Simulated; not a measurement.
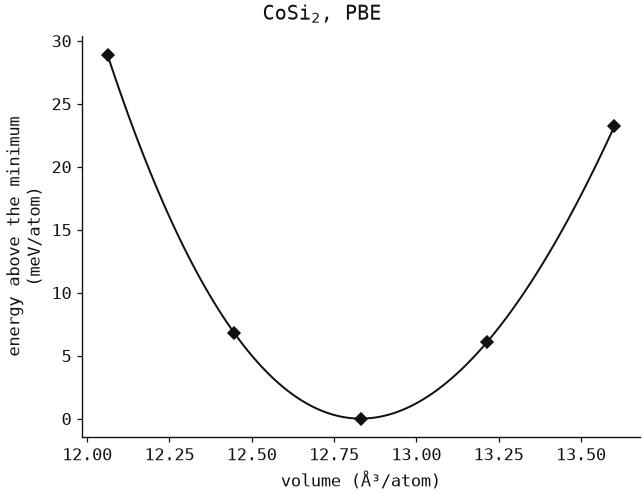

Plotted: energy above the minimum against volume for CoSi₂, space group Fm-3m (No. 225).

Structure:
```xyz
3
Lattice="0.0000 2.6799 2.6799 2.6799 0.0000 2.6799 2.6799 2.6799 0.0000" Properties=species:S:1:pos:R:3 pbc="T T T"
Co    0.0000    0.0000    0.0000
Si    1.3400    1.3400    1.3400
Si    4.0199    4.0199    4.0199
```

Method: third-order Birch-Murnaghan fit to density functional energies at scaled volumes of the given relaxed cell, shape and atoms relaxed at each volume (as far as symmetry leaves them free); energies count from the fitted minimum; plane waves with PAW datasets, Γ-centred k mesh. Level: PBE, no spin polarisation.

- wave cutoff: 420 eV
- k mesh: 14×14×14
- occupations: Gaussian
- smearing width: 0.1 eV

From this curve and the settings, what does the calculation give for the pressure at the same points?

The pressure falls from 12.76 GPa at volume 12.062 Å³/atom to −9.12 GPa at 13.601 Å³/atom, and changes sign near 12.83 Å³/atom.

| volume (Å³/atom) | pressure (GPa) |
| --- | --- |
| 12.062 | 12.76 |
| 12.446 | 5.85 |
| 12.831 | 0.00 |
| 13.216 | −4.95 |
| 13.601 | −9.12 |

Keep in mind: no spin polarisation, a magnetic state may lie lower.

Wall-clock times with 3 atoms in the input, where recorded: PBE single point (4 runs), 3 to 4.3 s each on one thread of Intel Xeon Platinum 8488C (Sapphire Rapids); PBE cell relaxation, 14 s on one thread of Arm Neoverse V2. The times give a sense of scale, and aren't a controlled comparison. The hosts were shared, so the times are rough. The program was a development build.
